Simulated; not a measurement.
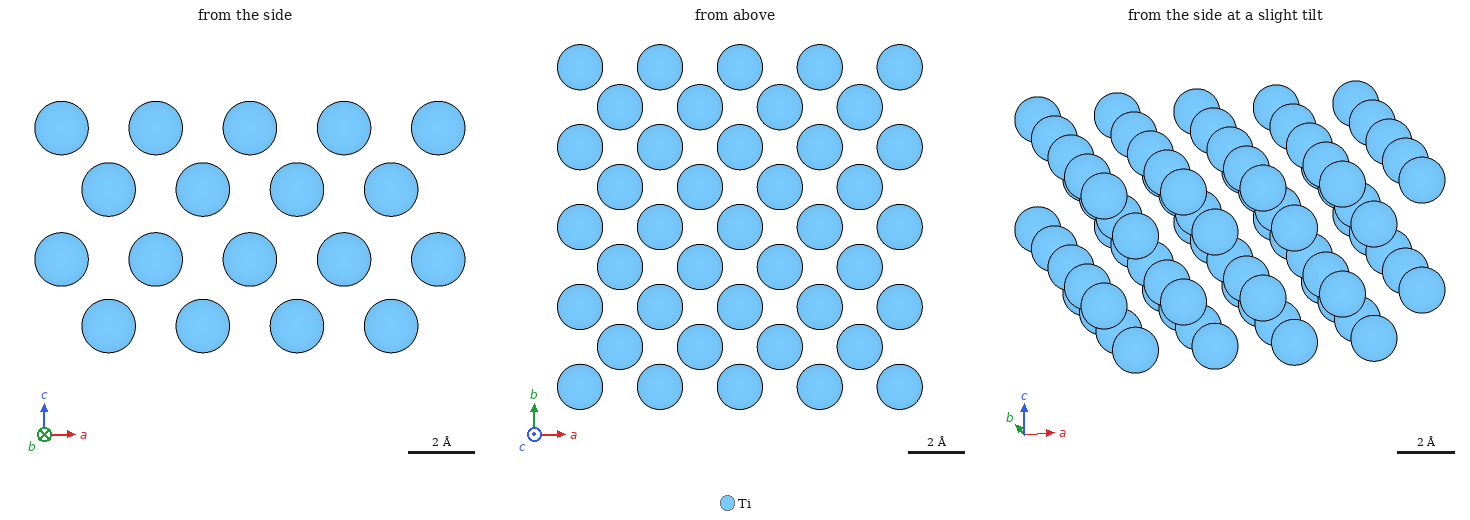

A spheres-only picture of a periodic slab, seen from the side, from above and from the side at a slight tilt. The surface normal points up in side views; the vacuum is left out. 4×4 cells are drawn in the plane, with atoms at the edges repeated.

The cell holds 4 Ti. The slab was cut from bulk Ti (Fm-3m).

### How thick is it?

About 6 Å from the lowest to the highest atom.

### Count the planes and say what each contains, starting at the top.

Four planes: Ti / Ti / Ti / Ti.

### On which plane does the slab lie?

(1 0 0).

Theory: DFT PBEsol, scalar-relativistic, plane waves, PAW. Numerical settings: plane-wave cutoff 420 eV, a 10×10×1 mesh of k-points, Gaussian smearing of 0.1 eV, no spin polarisation.

### How much energy takes an electron from the Fermi level to the vacuum on each side?

4.17 eV on both faces.

Provenance: a structure as deposited in the Crystallography Open Database, from which, or from its relaxed cell, a slab was cut. The atoms were relaxed in a fixed cell with DFT PBEsol, scalar-relativistic, plane waves, PAW, but for two held in place.

Some atoms were held in place while the others relaxed, and force components of up to 0.6 eV/Å remain on the held ones.

Timing: a run of the PBEsol relaxation behind this (4 atoms in its input) took 45 s of wall time on one thread of Intel Xeon Platinum 8375C (Ice Lake), with a peak memory of 0.47 GiB. The command was `dft run input.yaml --threads 1 --pin off --max-ram 2560MiB --backend cpu --events-out ev --progress --plain --runs-dir out`. The host was shared with other jobs. The program was a development build.
